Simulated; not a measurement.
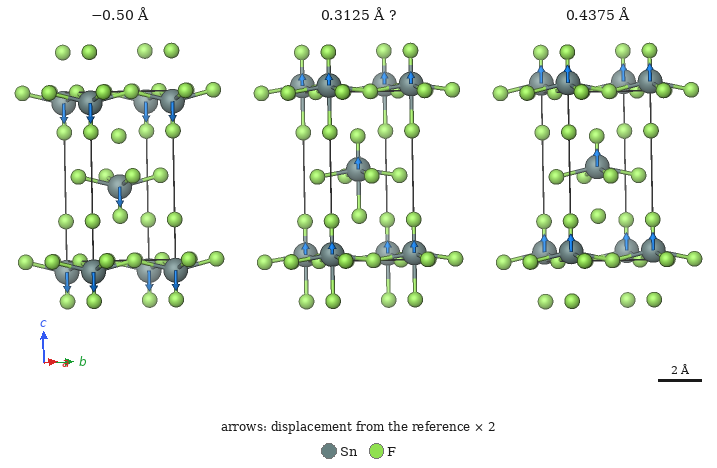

A scan of crystalline SnF$_{4}$ (I4/mmm): the whole Sn sublattice is shifted rigidly, towards the nearest copy of atom 2 (F) at 1.879 Å, all else fixed. A ball-and-stick model of the conventional cell (2 times the calculation's cell), seen along the a axis, with a slight tilt. Blue arrows: displacements from the reference. Lengths and directions refer to the drawn axes.

Method: DFT r2SCAN, scalar-relativistic, plane waves, PAW. Set-up: plane-wave cutoff 500 eV; k-point mesh 8 × 8 × 8; occupations gaussian; smearing width 0.05 eV; no spin polarisation. Energies (free energies at the smearing named) are counted from the cell as listed in its source, which wasn't relaxed.

```tsv
displacement (Å)	E − E(ref) (eV/cell)
−0.5000	10.29
−0.2500	1.74
0.0000	0.00
0.0625	0.09
0.1250	0.39
0.1875	0.92
0.3125	?
0.3750	4.65
0.4375	7.02
```

**One row is withheld. What is its energy?**

A straight line between the two neighbours gives 3.41 eV/cell. A cubic through the four nearest rows (0.1250, 0.1875, 0.3750, 0.4375) gives, with Lagrange weights, (−0.2000)(0.39) + (0.5000)(0.92) + (1.0000)(4.65) + (−0.3000)(7.02) = 2.93 eV/cell. The calculation gives 2.94 eV/cell, so the cubic is 0.01 eV/cell too low and the straight line 0.47 eV/cell too high, as the curve bends upwards here.

The whole profile:

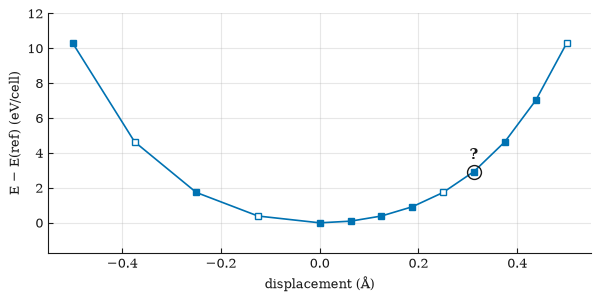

Time and hardware: 9 of the runs behind this (r2SCAN single point; inputs of 5 atoms) took 22 to 31 s of wall time each (median 28 s), on one thread of Arm Neoverse V1. Launch command: `dft run input.yaml --threads 1 --pin off --max-ram 2560MiB --backend cpu --events-out ev --progress --plain --runs-dir out`. The hosts were shared, and the program was a development build.
